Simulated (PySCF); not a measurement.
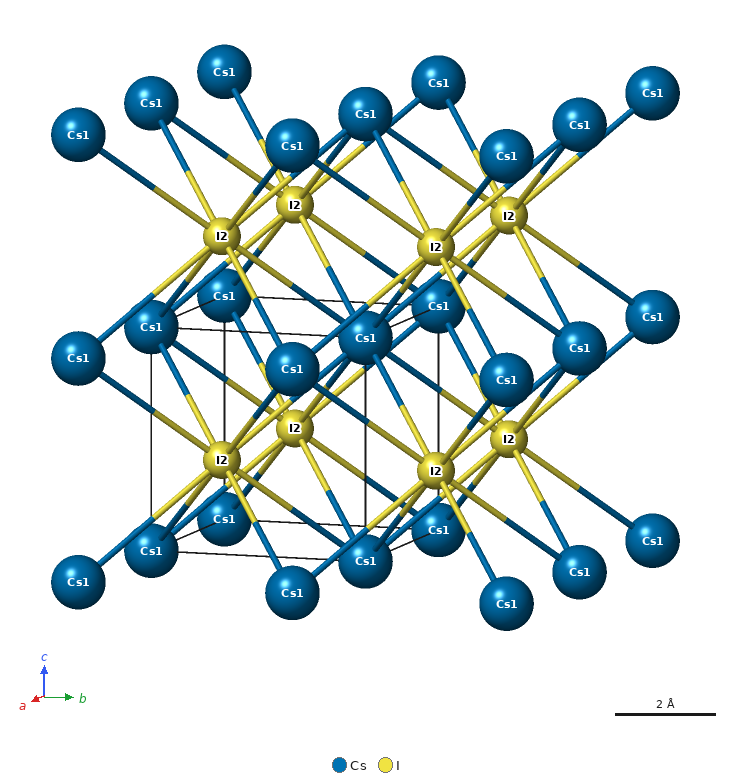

Fig. 1: The structure (ball-and-stick view of the cell of the calculation, repeated 2 × 2 × 2, seen slightly off an axis; atoms are numbered from 1 in the order of the input). Near neighbours in the crystal (not all of them lie inside the picture): Cs has 8 I at 3.95 Å; I has 8 Cs at 3.95 Å.

**Run report: CsI, tda calculation**

CsI (Pm-3m, 2 atoms in the cell), computed with Hartree-Fock of a periodic cell in Gaussian orbitals, HF, DZVP-MOLOPT-HYB/GTH-HYB (UZH), TDA, no spin polarisation (PySCF 2.14.0).

The structure derives from an entry of the Crystallography Open Database.

The input
```python
import json
import numpy as np
from pyscf.pbc import gto, scf, dft, df

cell = gto.Cell()
cell.basis = {'Cs': 'DZVP-MOLOPT-HYB-GTH-q9', 'I': 'DZVP-MOLOPT-HYB-GTH-q7'}
cell.pseudo = {'Cs': 'GTH-HYB-q9', 'I': 'GTH-HYB-q7'}
cell.fromfile('POSCAR', format='poscar')
cell.ke_cutoff = 60  # hartree
cell.exp_to_discard = 0.02
cell.precision = 1e-08
cell.max_memory = 5040  # MB
cell.verbose = 4
cell.build()

res = {}
kpts = cell.make_kpts([2, 2, 2])
mf = scf.KRHF(cell, kpts, exxdiv='ewald')
mf = mf.density_fit()
mf.with_df._cderi = 'cderi.h5'  # three-centre integrals saved by an earlier run on this cell, basis and mesh
mf.conv_tol = 1e-08
mf.max_cycle = 60

mf.kernel()
res.update(converged=bool(mf.converged), e_tot=mf.e_tot, nelec=cell.nelectron, nao=cell.nao, mesh=list(map(int, cell.mesh)), a=cell.lattice_vectors().tolist(), coords=cell.atom_coords().tolist(),
           mo_energy=[np.real(x).tolist() for x in mf.mo_energy], mo_occ=[np.real(x).tolist() for x in mf.mo_occ])
import h5py
print('fit functions by k pair:', sorted({v['0'].shape[0] for v in h5py.File(mf.with_df._cderi)['j3c'].values()}))
res.update(kpts=cell.get_scaled_kpts(kpts).tolist())
res['parts'] = {k: float(np.real(v)) for k, v in mf.scf_summary.items() if np.isscalar(v)}
json.dump(res, open('results.json', 'w'))
if not mf.converged:
    raise SystemExit('SCF not converged')

print('levels (eV)')
for i, kp in enumerate(res['kpts'][:40]):
    print('k %7.4f %7.4f %7.4f  ' % tuple(kp), ' '.join('%.3f' % (x * 27.211386) for x in res['mo_energy'][i][:13]))

# Mulliken populations
dm, s = np.asarray(mf.make_rdm1()), np.asarray(mf.get_ovlp())
sites = cell.aoslice_by_atom()[:, 2:]
tot = np.einsum('kij,kji->i', dm, s).real / len(kpts)
res['mulliken'] = [cell.atom_charge(i) - tot[a0:a1].sum() for i, (a0, a1) in enumerate(sites)]
print('Mulliken charges', np.round(res['mulliken'], 5))

from pyscf.pbc import tdscf
td = tdscf.KTDA(mf)
td.nstates = 5
td.kshift_lst = [0]
td.conv_tol = 1e-5
td.kernel()
res.update(excitations=np.real(td.e[0]).tolist(), post_converged=bool(np.all(td.converged)))
res['done'] = True
json.dump(res, open('results.json', 'w'))
```

File POSCAR
```
CsI
1.0
    4.5667000000      0.0000000000      0.0000000000
    0.0000000000      4.5667000000      0.0000000000
    0.0000000000      0.0000000000      4.5667000000
Cs I
1 1
Direct
    0.0000000000      0.0000000000      0.0000000000
    0.5000000000      0.5000000000      0.5000000000
```

Run on 4 threads of AMD EPYC (Zen 3), 192 GiB of memory available, shared host.

Run as:
```bash
OMP_NUM_THREADS=4 python -u run.py > log
```

What the program printed
```
Discarded 0 diffused primitive functions, 0 contracted functions

******** <class 'pyscf.pbc.scf.khf.KRHF'> ********
method = KRHF
initial guess = minao
damping factor = 0
level_shift factor = 0
DIIS = <class 'pyscf.scf.diis.CDIIS'>
diis_start_cycle = 1
diis_space = 8
diis_damp = 0
SCF conv_tol = 1e-08
SCF conv_tol_grad = None
SCF max_cycles = 60
direct_scf = True
direct_scf_tol = 1e-13

******** PBC SCF flags ********
N kpts = 8
Exchange divergence treatment (exxdiv) = ewald
    madelung (= occupied orbital energy shift) = 0.16438929278712341
    Total energy shift due to Ewald probe charge = -1/2 * Nelec*madelung = -1.3151143423
DF object = <pyscf.pbc.df.df.GDF object>
Set gradient conv threshold to 0.0001

******** <class 'pyscf.pbc.df.rsdf_builder._RSNucBuilder'> ********
mesh = [13 13 13] (2197 PWs)
ke_cutoff = 9.54178315988744
omega = 0.39206837764647307
exclude_d_aux = False
exclude_dd_block = True
j2c_eig_always = False
has_long_range = True
init E= -27.6624116942579
  HOMO = 0.0233259796481  LUMO = 0.109133151544  gap/eV = 2.33493
cycle= 1 E= -31.2412494681745  delta_E= -3.58  |g|= 1.58  |ddm|=   11
  HOMO = -0.0267943243919  LUMO = 0.391653198392  gap/eV = 11.38654
cycle= 2 E= -31.3246255392664  delta_E= -0.0834  |g|= 0.222  |ddm|= 7.44
  HOMO = 0.00283706590097  LUMO = 0.412658163013  gap/eV = 11.15180
cycle= 3 E= -31.3268867867674  delta_E= -0.00226  |g|= 0.0222  |ddm|= 0.821
  HOMO = -0.00224407122634  LUMO = 0.412480775637  gap/eV = 11.28524
cycle= 4 E= -31.3269304914925  delta_E= -4.37e-05  |g|= 0.00481  |ddm|= 0.12
  HOMO = -0.00163369873331  LUMO = 0.412637902308  gap/eV = 11.27290
cycle= 5 E= -31.3269330883114  delta_E= -2.6e-06  |g|= 0.000355  |ddm|= 0.0357
  HOMO = -0.0016506744718  LUMO = 0.412699074138  gap/eV = 11.27503
cycle= 6 E= -31.326933102328  delta_E= -1.4e-08  |g|= 3e-05  |ddm|= 0.00243
  HOMO = -0.0016496559721  LUMO = 0.412695168892  gap/eV = 11.27490
cycle= 7 E= -31.3269331024155  delta_E= -8.75e-11  |g|= 1.84e-06  |ddm|= 0.000135
  HOMO = -0.00164970551925  LUMO = 0.412695496326  gap/eV = 11.27491
```

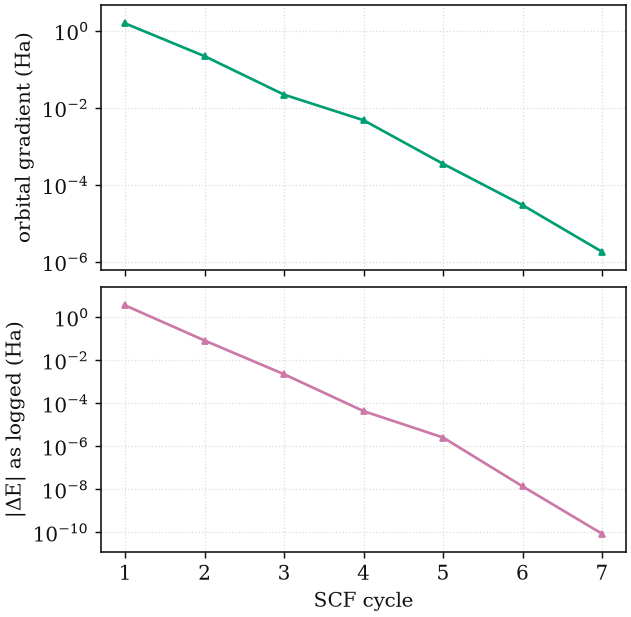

Fig. 2: Convergence of the self-consistent field: orbital gradient and size of the energy change against the SCF cycle. The residual falls at every step.

```
Extra cycle  E= -31.3269331024157  delta_E= -2.66e-13  |g|= 3.91e-07  |ddm|= 1.28e-05
converged SCF energy = -31.3269331024157
fit functions by k pair: [250]
levels (eV)
k  0.0000  0.0000  0.0000   -25.888 -14.076 -8.837 -8.837 -8.837 -0.148 -0.148 -0.148 11.230 11.687 11.687 16.164 16.164
k  0.0000  0.0000  0.5000   -25.849 -14.096 -8.913 -8.740 -8.740 -1.813 -0.325 -0.325 13.068 14.127 14.456 16.391 16.391
k  0.0000  0.5000  0.0000   -25.849 -14.096 -8.913 -8.740 -8.740 -1.813 -0.325 -0.325 13.068 14.127 14.456 16.391 16.391
k  0.0000  0.5000  0.5000   -25.815 -13.807 -9.281 -9.281 -8.692 -1.053 -1.053 -0.045 11.267 12.610 14.183 14.183 17.837
k  0.5000  0.0000  0.0000   -25.849 -14.096 -8.913 -8.740 -8.740 -1.813 -0.325 -0.325 13.068 14.127 14.456 16.391 16.391
k  0.5000  0.0000  0.5000   -25.815 -13.807 -9.281 -9.281 -8.692 -1.053 -1.053 -0.045 11.267 12.610 14.183 14.183 17.837
k  0.5000  0.5000  0.0000   -25.815 -13.807 -9.281 -9.281 -8.692 -1.053 -1.053 -0.045 11.267 12.610 14.183 14.183 17.837
k  0.5000  0.5000  0.5000   -25.787 -13.595 -9.094 -9.094 -9.094 -1.579 -1.579 -1.579 14.524 14.524 14.524 15.968 15.968
Mulliken charges [ 0.90593 -0.90593]

******** <class 'pyscf.pbc.tdscf.krhf.TDA'> for <class 'pyscf.pbc.scf.khf.KRHF'> ********
nstates = 5 singlet
deg_eia_thresh = 1.000e-03
kshift_lst = [0]
wfnsym = None
conv_tol = 1e-05
eigh lindep = 1e-12
eigh level_shift = 0
eigh max_cycle = 100

******** <class 'pyscf.pbc.df.rsdf_builder._RSNucBuilder'> ********
mesh = [13 13 13] (2197 PWs)
ke_cutoff = 9.54178315988744
omega = 0.39206837764647307
exclude_d_aux = False
exclude_dd_block = True
j2c_eig_always = False
has_long_range = True
kshift = 0  Excited State energies (eV)
[6.54026859 6.54026859 6.54026859 6.79661699 6.83308767]
```

Summary

| quantity | value |
| --- | --- |
| outcome | converged |
| space group (tolerance 0.01 Å) | Pm-3m (221) |
| electrons treated | 16 |
| free energy | −852.4493 eV |
| total energy | −852.4493 eV |
| Fermi energy of the self-consistent step | −0.045 eV |
| gap on the k-point mesh | 11.27 eV |
| wall time | 22 s (CPU time 80 s) |
| peak memory | 0.25 GiB |

Points of doubt noted for this run: coarse mesh; mesh coarse for exact exchange; small mesh and basis. The k-point mesh may be coarse for a cell of this size, so the results may not be converged.
